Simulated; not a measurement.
System: Ni.

```
Ni
1.0
     2.60425    0.00000    0.00000
     0.00000    2.60425    0.00000
     0.00000    0.00000    3.12510
Ni
2
Cartesian
  0.0000 0.0000 0.0000
  1.3021 1.3021 1.5626
```

Space group I4/mmm; a cell that goes back to a database of computed crystals (as listed there, or changed since), not necessarily the ambient phase; spin-polarised.

All numbers below come from DFT r2SCAN, scalar-relativistic, plane waves, PAW.

Question: What can the converged valence pseudo-density, electron localisation function and spin density tell about the bonding?

Answer: Ni–Ni (2.42 Å): ρ is about 0.35 e/Å³ halfway; the ELF is about 0.25 at the midpoint; no localised pair shows between them.
Ni–Ni (2.60 Å): ρ at the midpoint is about 0.29 e/Å³; the ELF is about 0.25 at the midpoint; no localised pair shows between them.
The largest spin moments sit on Ni: +0.8 μB (×2) in one cell of 2 atoms: parallel main moments, as they must be, since the calculation's own cell holds one magnetic site. The cell of the calculation (1 atoms) carries 0.7 μB of net spin moment.

Question: Does the calculation give a band gap?

Answer: It is metallic or semimetallic at this level of theory: no gap opens.

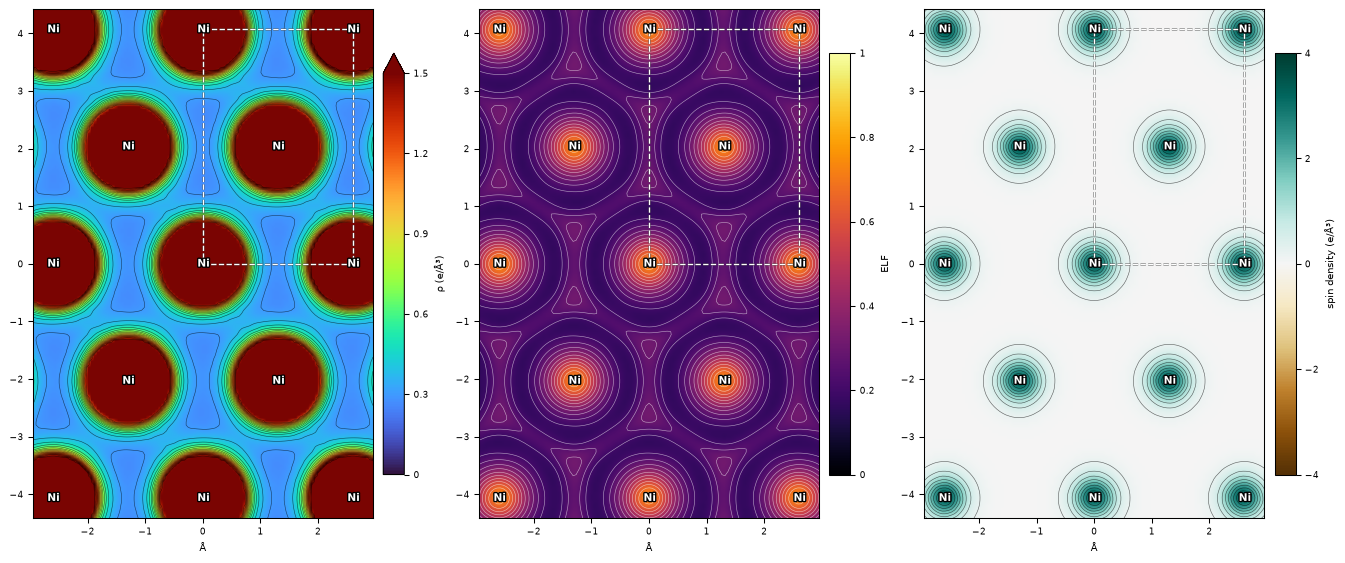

Computed valence pseudo-density, electron localisation function and spin density on the (101̄) plane of the conventional cell, in this order. 

In a PAW calculation such maps are meaningful between the atoms, not at the nuclei.

The r2SCAN single point behind this took 69 s of wall time on one thread of Intel Xeon 6975P-C (Granite Rapids), with a peak memory of 0.77 GiB. Command: `dft run input.yaml --threads 1 --pin off --max-ram 2560MiB --backend cpu --events-out ev --progress --plain --runs-dir out`. The host was shared, and the program was a development build.
